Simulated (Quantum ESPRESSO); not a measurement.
Run report: MgO, single-point calculation (part 2 of 2)

MgO (2 atoms in the cell); Kohn-Sham DFT of a periodic cell, PBE, SSSP 1.3 efficiency PBE, no spin polarisation (Quantum ESPRESSO 7.5); cutoff 748.31 eV, 11×11×11 k-mesh, fermi-dirac of 0.05 eV. The structure derives from a Materials Project entry. The volume is scaled by 0.98.

Geometry of the input (Å; fractional positions):
```
0.0000  2.0829  2.0829
2.0829  0.0000  2.0829
2.0829  2.0829  0.0000
Mg 0.0000  0.0000  0.0000
O  0.5000  0.5000  0.5000
```

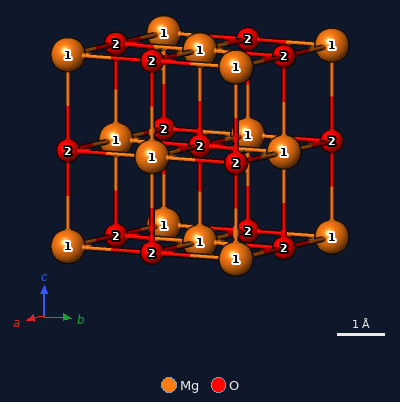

Fig. 1: The input geometry (ball-and-stick view of the cell 4 times as large as that of the calculation, set on its symmetry axes, seen at an oblique angle; atoms are numbered from 1 in the order of the input).

## Output, continued
```
   -11.3712   5.3485   5.8320   5.8320  11.7154  20.5130  22.2737  22.2737
    26.0804

          k = 0.1928 0.0643-0.0643 (   852 PWs)   bands (ev):

   -11.1655   4.4649   5.6686   5.6966  12.6026  19.3243  22.6320  22.6723
    25.0242

          k = 0.2571 0.1286-0.1286 (   852 PWs)   bands (ev):

   -10.8297   3.3018   5.4740   5.4849  13.6175  18.4653  22.6128  23.0033
    25.0027

          k = 0.3214 0.1928-0.1928 (   846 PWs)   bands (ev):

   -10.4517   2.2363   5.2442   5.3099  14.2570  18.3367  22.1211  22.9984
    26.0584

          k = 0.3857 0.2571-0.2571 (   842 PWs)   bands (ev):

   -10.1580   1.5171   5.0501   5.2223  14.4456  18.6794  21.7526  22.8417
    27.2773

          k =-0.2571-0.3857 0.3857 (   838 PWs)   bands (ev):

   -10.0731   1.3243   4.9562   5.2340  14.4716  18.8401  21.6602  22.7816
    28.0265

          k =-0.1928-0.3214 0.3214 (   839 PWs)   bands (ev):

   -10.2380   1.7108   4.9875   5.3423  14.4312  18.5931  21.8386  22.9212
    27.3759

          k =-0.1286-0.2571 0.2571 (   840 PWs)   bands (ev):

   -10.5751   2.5692   5.1414   5.5190  14.1137  18.3746  22.1941  23.2113
    25.8148

          k =-0.0643-0.1928 0.1928 (   849 PWs)   bands (ev):

   -10.9514   3.6834   5.3890   5.7127  13.2912  18.7897  22.4647  23.1503
    25.1954

          k =-0.0000-0.1286 0.1286 (   855 PWs)   bands (ev):

   -11.2514   4.7603   5.6797   5.8597  12.2413  19.8391  22.3959  22.5337
    25.9232

          k = 0.2571 0.0000-0.0000 (   853 PWs)   bands (ev):

   -11.0293   4.1430   5.4990   5.4990  13.1845  18.4857  23.0514  23.0514
    23.5310

          k = 0.3214 0.0643-0.0643 (   846 PWs)   bands (ev):

   -10.7594   3.3766   5.2555   5.3027  14.0899  17.7020  22.1461  23.4596
    23.9129

          k = 0.3857 0.1286-0.1286 (   843 PWs)   bands (ev):

   -10.4244   2.5533   4.8939   5.1412  14.9095  17.5252  21.1380  23.5875
    24.8400

          k = 0.4500 0.1928-0.1928 (   834 PWs)   bands (ev):

   -10.1287   1.9219   4.5154   5.0593  15.2684  18.0631  20.4839  23.4676
    25.6827

          k =-0.1928-0.4500 0.4500 (   840 PWs)   bands (ev):

    -9.9862   1.6560   4.2457   5.0778  15.3866  18.5755  20.2162  23.3409
    26.4312

          k =-0.1286-0.3857 0.3857 (   843 PWs)   bands (ev):

   -10.0600   1.8295   4.1729   5.1928  15.4214  18.4637  20.3724  23.3804
    27.2349

          k =-0.0643-0.3214 0.3214 (   842 PWs)   bands (ev):

   -10.3163   2.3587   4.3561   5.3743  15.1555  18.0780  20.9430  23.6754
    25.8374

          k = 0.0000-0.2571 0.2571 (   845 PWs)   bands (ev):

   -10.6506   3.0366   4.8099   5.5694  14.3213  18.1866  21.7538  24.2284
    24.2788

          k = 0.3857 0.0000-0.0000 (   833 PWs)   bands (ev):

   -10.5681   3.0088   5.1050   5.1050  14.7419  16.8602  21.2637  23.9957
    23.9957

          k = 0.4500 0.0643-0.0643 (   842 PWs)   bands (ev):

   -10.3064   2.5081   4.7882   4.9427  15.4980  16.4703  20.3521  24.2957
    24.5374

          k = 0.5143 0.1286-0.1286 (   835 PWs)   bands (ev):

   -10.0534   2.1559   4.2333   4.8605  15.8712  17.0852  19.6588  24.2615
    24.9120

          k =-0.1286-0.5143 0.5143 (   835 PWs)   bands (ev):

    -9.8984   2.0812   3.6341   4.8793  16.0801  18.0819  19.2129  24.0679
    25.0837

          k =-0.0643-0.4500 0.4500 (   841 PWs)   bands (ev):

    -9.9025   2.2413   3.2834   4.9949  16.3103  18.3784  19.2108  23.9022
    25.6694

          k =-0.0000-0.3857 0.3857 (   837 PWs)   bands (ev):

   -10.0630   2.3165   3.5773   5.1776  16.1087  18.0362  19.8619  23.8273
    26.8382

          k = 0.5143 0.0000-0.0000 (   834 PWs)   bands (ev):

   -10.1313   2.2012   4.7771   4.7771  15.7559  15.9007  19.7905  24.8207
    24.8207

          k = 0.5785 0.0643-0.0643 (   831 PWs)   bands (ev):

    -9.9542   1.9926   4.4402   4.6901  15.6256  16.4129  19.4095  24.9562
    25.0065

          k =-0.0643-0.5785 0.5785 (   835 PWs)   bands (ev):

    -9.8357   2.0711   3.7585   4.7035  15.8945  17.3067  19.0808  24.7499
    24.7740

          k =-0.0000-0.5143 0.5143 (   832 PWs)   bands (ev):

    -9.8172   2.4628   3.0026   4.8146  16.3153  18.3059  18.6957  24.3674
    24.7304

          k = 0.6428-0.0000 0.0000 (   822 PWs)   bands (ev):

    -9.8661   1.7967   4.5953   4.5953  15.2000  16.2501  19.4089  25.3091
    25.3091

          k =-0.0000-0.6428 0.6428 (   828 PWs)   bands (ev):

    -9.8219   1.8290   4.3107   4.6001  15.3790  16.5288  19.3138  25.1463
    25.2149

          k = 0.2571 0.1286 0.0000 (   848 PWs)   bands (ev):

   -10.9261   3.7471   5.2994   5.5998  13.4901  18.4511  22.4529  23.3361
    24.2154

          k = 0.3214 0.1928-0.0643 (   843 PWs)   bands (ev):

   -10.5901   2.8663   4.9134   5.4236  14.4572  17.9540  21.7134  23.5925
    24.7127

          k = 0.3857 0.2571-0.1286 (   834 PWs)   bands (ev):

   -10.2541   2.0763   4.6282   5.2365  15.0085  18.1441  21.0197  23.3132
    26.0327

          k =-0.2571-0.3857 0.5143 (   836 PWs)   bands (ev):

   -10.0392   1.6073   4.4809   5.1198  15.1380  18.5982  20.6405  23.1133
    27.1409

          k = 0.3857 0.1286-0.0000 (   846 PWs)   bands (ev):

   -10.4920   2.8287   4.8519   5.1665  14.9668  17.1430  21.1083  23.8939
    24.3209

          k = 0.4500 0.1928-0.0643 (   840 PWs)   bands (ev):

   -10.1989   2.3300   4.3838   4.9840  15.7466  17.2219  20.2115  23.7409
    25.2222

          k =-0.1928-0.4500 0.5785 (   843 PWs)   bands (ev):

    -9.9782   2.0205   3.9569   4.8783  16.0168  17.9944  19.6327  23.4446
    25.9609

          k =-0.1286-0.3857 0.5143 (   838 PWs)   bands (ev):

    -9.9164   1.9791   3.7145   4.9046  16.1343  18.3956  19.4788  23.3034
    26.5710

          k =-0.0643-0.3214 0.4500 (   839 PWs)   bands (ev):

   -10.0398   2.1738   3.7936   5.0473  16.0953  17.9937  19.8435  23.4574
    26.7361

          k = 0.0000-0.2571 0.3857 (   843 PWs)   bands (ev):

   -10.2962   2.4864   4.2481   5.2491  15.4960  17.6864  20.6476  23.7379
    25.3858

          k = 0.5143 0.1286 0.0000 (   839 PWs)   bands (ev):

   -10.0872   2.2174   4.4811   4.7426  16.2021  16.2223  19.6723  24.2324
    25.1558

          k =-0.1286-0.5143 0.6428 (   832 PWs)   bands (ev):

    -9.9055   2.1488   3.9090   4.6205  16.2854  17.2471  19.1392  23.7276
    25.6997

          k =-0.0643-0.4500 0.5785 (   838 PWs)   bands (ev):

    -9.8260   2.3773   3.2225   4.6622  16.5875  18.2180  18.7360  23.2439
    26.0102

          k = 0.0000-0.3857 0.5143 (   832 PWs)   bands (ev):

    -9.8778   2.5105   3.0449   4.8256  16.7730  18.1298  19.0219  23.2688
    26.5830

          k =-0.0643-0.5785 0.7071 (   829 PWs)   bands (ev):

    -9.8453   1.9423   4.2760   4.4759  15.7179  16.7280  19.2197  24.3793
    25.6395

          k =-0.0000-0.5143 0.6428 (   840 PWs)   bands (ev):

    -9.7981   2.1515   3.6877   4.4852  16.1928  17.4726  18.9360  23.6009
    25.8984

          k =-0.1928-0.4500 0.7071 (   837 PWs)   bands (ev):

    -9.9824   2.2865   3.7915   4.7388  16.7977  17.1990  19.3880  23.2859
    26.2834

          k =-0.1286-0.3857 0.6428 (   843 PWs)   bands (ev):

    -9.8491   2.3897   3.3291   4.5554  17.0562  17.9284  18.8990  22.7129
    27.2310

          k =-0.0643-0.4500 0.7071 (   837 PWs)   bands (ev):

    -9.8042   2.3578   3.5415   4.2832  16.9147  17.7906  18.6668  22.7102
    26.7525

          k = 0.0000-0.3857 0.6428 (   847 PWs)   bands (ev):

    -9.7835   2.7573   2.9769   4.2795  17.4083  18.1223  18.4877  22.1645
    27.5316

     the Fermi energy is     8.2651 ev

!    total energy              =     -75.53488815 Ry
     total all-electron energy =      -551.435989 Ry
     estimated scf accuracy    <          2.5E-10 Ry
     smearing contrib. (-TS)   =       0.00000000 Ry
     internal energy E=F+TS    =     -75.53488815 Ry

     The total energy is F=E-TS. E is the sum of the following terms:
     one-electron contribution =      -8.83283493 Ry
     hartree contribution      =      10.09418139 Ry
     xc contribution           =      -9.37169153 Ry
     ewald contribution        =     -26.61832538 Ry
     one-center paw contrib.   =     -40.80621769 Ry

     convergence has been achieved in   8 iterations

     Forces acting on atoms (cartesian axes, Ry/au):

     atom    1 type  1   force =     0.00000000    0.00000000   -0.00000000
     atom    2 type  2   force =    -0.00000000   -0.00000000    0.00000000

     Total force =     0.000000     Total SCF correction =     0.000000

     Computing stress (Cartesian axis) and pressure

          total   stress  (Ry/bohr**3)                   (kbar)     P=      101.30
   0.00068862   0.00000000   0.00000000          101.30        0.00        0.00
   0.00000000   0.00068862  -0.00000000            0.00      101.30       -0.00
   0.00000000  -0.00000000   0.00068862            0.00       -0.00      101.30

=------------------------------------------------------------------------------=
   JOB DONE.
=------------------------------------------------------------------------------=
```

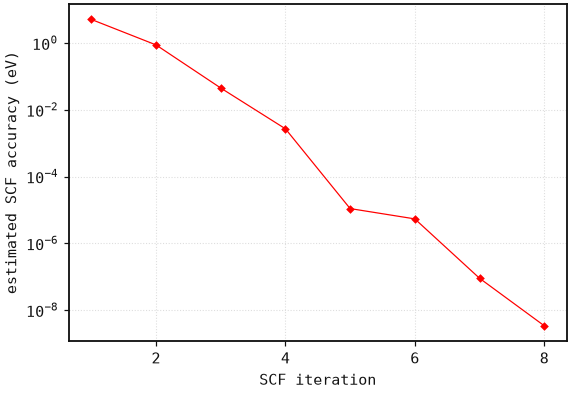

Fig. 2: Convergence of the self-consistent field: estimated SCF accuracy against the iteration. The field takes 8 iterations in all.

## Key numbers

- outcome: converged
- space group (tolerance 0.01 Å): Fm-3m (225)
- electrons treated: 8
- free energy: −1027.7045 eV
- Fermi energy: 8.265 eV
- gap on the k-point mesh: 5.05 eV
- pressure: 10.13 GPa
- largest force (length of the vector): under 0.001 eV/Å
- hardware: 1 thread of Arm Neoverse V2, 128 GiB of memory available, shared host
- wall time: 7 s
- peak memory: 0.05 GiB

## Notes

The cell is under a pressure of 10.1 GPa at this level, so it is not at its volume of zero pressure.
